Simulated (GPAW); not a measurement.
The calculation's input:

```
from ase import Atoms
from ase.dft.bandgap import bandgap
from ase.io import write
from ase.units import Bohr, GPa
from ase.parallel import parprint
from gpaw import GPAW, PW, setup_paths
from gpaw.elf import elf_from_dft_calculation

setup_paths.insert(0, '.')

atoms = Atoms(['Mn', 'O', 'O'],
              cell=[[1.4284348394, 0.824707239, 4.5839315268],
                    [-1.4284348394, 0.824707239, 4.5839315268],
                    [0.0, -1.6494144781, 4.5839315268]],
              scaled_positions=[[0.0, 0.0, 0.0],
                                [0.73563551, 0.73563551, 0.73563551],
                                [0.26436449, 0.26436449, 0.26436449]],
              pbc=True)
atoms.set_initial_magnetic_moments([4.0, 0.0, 0.0])

calc = GPAW(mode=PW(800),
            xc='PBEsol',
            kpts={'size': (11, 11, 11), 'gamma': True},
            occupations={'name': 'fermi-dirac', 'width': 0.05},
            nbands=26,
            convergence={'density': 1e-05, 'energy': 1e-05},
            maxiter=150,
            txt='gpaw.txt')
atoms.calc = calc
energy = atoms.get_potential_energy()
forces = atoms.get_forces()
stress = atoms.get_stress()
calc.write('gs.gpw')
write('result.traj', atoms)
parprint(f'Energy: {energy:.6f} eV')
parprint('Forces (eV/A):')
parprint(forces.round(4))
parprint('Stress (GPa):', (stress / GPa).round(3))
parprint('Moments:', calc.get_magnetic_moments().round(3))
parprint('Fermi level:', round(calc.get_fermi_level(), 4), 'eV')
parprint(f'Gap: {bandgap(calc)[0]:.4f} eV, direct: {bandgap(calc, direct=True)[0]:.4f} eV')

# fields on the real-space grid
write('density.cube', atoms, data=calc.get_pseudo_density() * Bohr**3)
write('potential.cube', atoms, data=calc.get_electrostatic_potential())
write('spin.cube', atoms, data=(calc.get_pseudo_density(spin=0) - calc.get_pseudo_density(spin=1)) * Bohr**3)
write('elf.cube', atoms, data=elf_from_dft_calculation(calc).data)
```

Run with:

```sh
gpaw-setup -f PBEsol Mn O
OMP_NUM_THREADS=1 mpirun -n 4 gpaw python run.py
```

Below, planes, directions and counts refer to the conventional cell (a = 2.86 Å, b = 2.86 Å, c = 13.75 Å, α = 90.00°, β = 90.00°, γ = 120.00°).

Space group R-3m; a structure from a database of computed crystals, not necessarily the ambient phase; spin-polarised.

Level of theory: Kohn-Sham DFT of a periodic cell, PBEsol, PAW data sets made by gpaw-setup for the functional in GPAW.

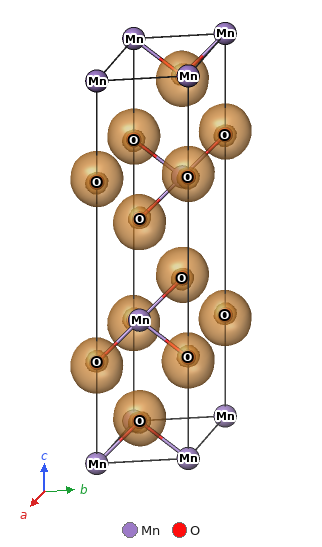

MnO₂. Isosurface of the electron localisation function at 0.7 (orange), seen at an oblique angle. Core shells and regions of very low density are left out. Sticks mark near contacts.

Core electrons are frozen (PAW), and the valence fields are smoothed inside the atomic spheres.

Where are the electrons localised?

Answer. At this value the surface marks out six regions wrapped around O (the valence shell of each), counted in one cell of 9 atoms. Regions shared between cells count once. Along the contacts the grid gives the following. Mn–O (1.90 Å): the ELF peaks at about 0.85 in the valence shell of O, 0.6 Å from its nucleus, and is about 0.40 at the midpoint.

Cost: the PBEsol single point behind this (3 atoms in its input) took 2.8 min (wall time) on 4 MPI ranks of Arm Neoverse N1. The host was shared, so the time is rough.
